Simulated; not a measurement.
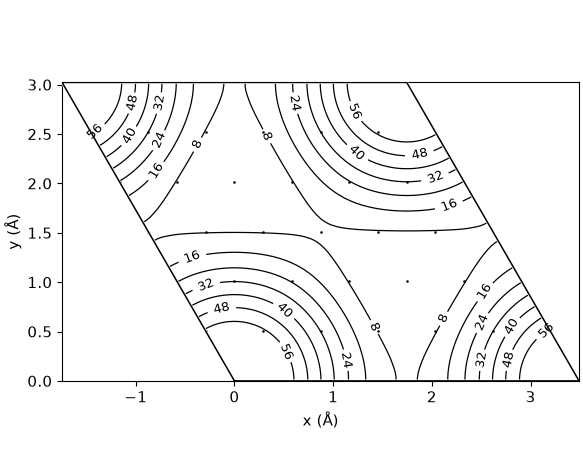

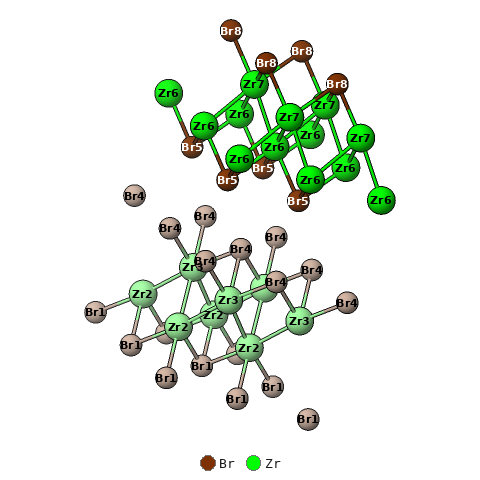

Energy landscape of a bilayer of two ZrBr sheets, the upper one turned by 180 degrees about the normal (8 atoms in the cell). 
- The upper layer of a bilayer is slid over the lower one; relaxed at each slide: nothing; the origin of the map has Br5 above Br4; the distance between the facing planes is held at 3.48 Å.
- Places are given modulo a cell vector. The map is drawn in real space over the plane of the slide.
- Grid: 6 × 6 points; 7 points were computed and 29 follow by symmetry.
- Energies are in mJ/m², from the lowest grid point.
- At a held distance the lowest stacking need not be the one that binds best once the distance relaxes.
- Theory: DFT PBE+D3(BJ), scalar-relativistic, plane waves, PAW. Settings: cutoff 420 eV, k-mesh 12×12×1, gaussian smearing 0.1 eV, no spin polarisation.

The picture shows contour lines labelled in mJ/m² (none above 56), dots at the grid points, the outline of one cell of the plane. Between grid points the surface is interpolated. The second picture is the structure at the lowest point; the lower layer is drawn fainter.

Question: Summarise what can be read from the map.

Answer: The lowest grid point is at (2/6, 4/6) of the cell vectors; the map holds 2 wells of about this depth. The highest grid point, (0/6, 0/6) of the cell vectors, lies 74.4 mJ/m² above the lowest. On the interpolated surface the easiest way out of the lowest well to a well of about the same depth near (4/6, 2/6) of the cell vectors passes a barrier of about 7.4 mJ/m². Facing atoms of the upper layer at the lowest point: Br above Zr of a deeper plane, the Zr behind them above Br; at the highest: Br above Br, the Zr behind them above Zr.

Grid values (mJ/m²):

| second ↓, first → | 0/6 | 1/6 | 2/6 | 3/6 | 4/6 | 5/6 |
| --- | --- | --- | --- | --- | --- | --- |
| 5/6 | 57.2 | 31.9 | 7.6 | 7.6 | 31.9 | 57.2 |
| 4/6 | 23.6 | 7.6 | 0.0 | 7.6 | 23.6 | 31.9 |
| 3/6 | 7.4 | 7.6 | 7.6 | 7.4 | 7.6 | 7.6 |
| 2/6 | 23.6 | 31.9 | 23.6 | 7.6 | 0.0 | 7.6 |
| 1/6 | 57.2 | 57.2 | 31.9 | 7.6 | 7.6 | 31.9 |
| 0/6 | 74.4 | 57.2 | 23.6 | 7.4 | 23.6 | 57.2 |

Each point was launched as `dft run input.yaml --threads 1 --pin off --max-ram 3072MiB --backend cpu --events-out ev --progress --plain --runs-dir out`. The whole map (7 points run) took 3.7 min on 1 thread of Intel(R) Xeon(R) 6975P-C (Granite Rapids), with other jobs on the host.
